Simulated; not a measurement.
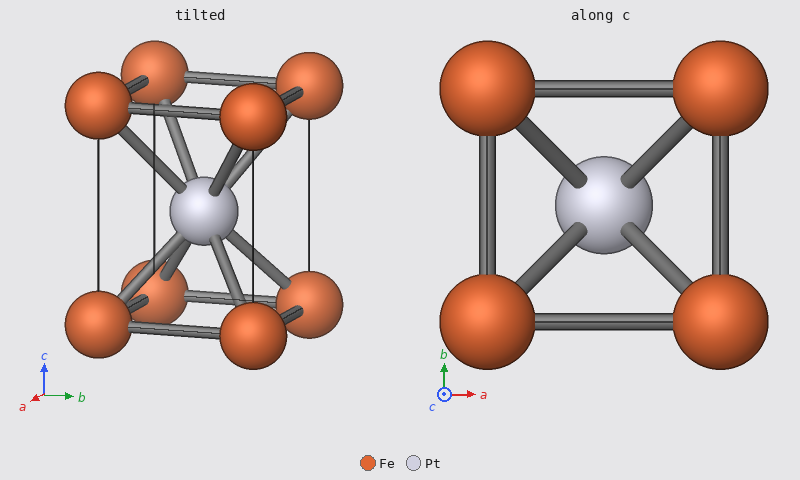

Ball-and-stick drawing of the structure, looking slightly off an axis and along the c axis. The conventional unit cell is drawn as a box. Cell: a = 2.72 Å, b = 2.72 Å, c = 3.70 Å, α = 90.00°, β = 90.00°, γ = 90.00°.

The cell started as a structure as deposited in the Crystallography Open Database. The cell was then strained or its atoms displaced on purpose. A calculation with the program used it as input.

Question: What structure is drawn here?

Answer: The formula is FePt. The space group is P4mm (No. 99); the lattice is primitive tetragonal. Atoms per cell: 2 (1 Fe, 1 Pt). Fe is coordinated by eight Pt and four Fe in a cuboctahedral arrangement (about 2.6 to 2.7 Å to Pt, 2.7 Å to Fe). The Pt atoms are each bonded to eight Fe and four Pt in a cuboctahedral arrangement (about 2.6 to 2.7 Å to Fe, 2.7 Å to Pt). The bonds build a three-dimensional framework.

Method used: DFT PBEsol, scalar-relativistic, plane waves, PAW. It ran with plane waves up to 420 eV, k-point mesh 18×18×14, Gaussian smearing of 0.15 eV, collinear spins.

Question: Which atoms carry magnetic moments in this run, and how do they order?

Answer: The state reached is ferromagnetic. Sizes: Fe 2.9 μB and Pt 0.4 μB; net moment 3.3 μB in the run's cell of 2 atoms.

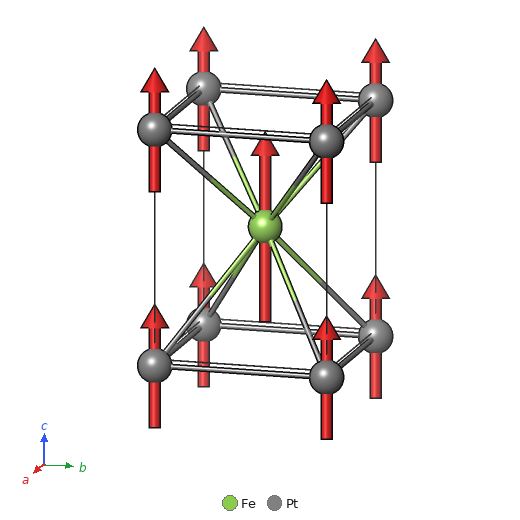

Site moments above 0.25 μB as arrows, small induced ones on non-metal atoms left out (red along the largest or up, blue against, purple across). The run's cell of 2 atoms is drawn, so axes and origin can differ from the first picture.

Question: Does it come out as a metal, or with a gap?

Answer: A metal: bands cross the Fermi level.

Question: Has the structure come to rest?

Answer: No. The largest force is 0.86 eV/Å, on Fe and Pt. The pressure is -3.5 GPa, so the cell would contract.

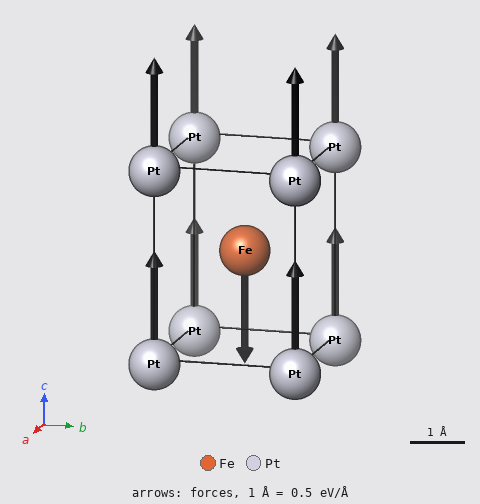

The forces as arrows. The run's cell of 2 atoms is drawn, so axes and origin can differ from the first picture.

The PBEsol single point behind this (2 atoms in its input) took 46 s (wall time) on one thread of Intel Xeon 6975P-C (Granite Rapids), with a peak memory of 0.78 GiB. Command: `dft run input.yaml --threads 1 --pin off --max-ram 2560MiB --backend cpu --events-out ev --progress --plain --runs-dir out`. The host was shared with other jobs. The program was a development build.
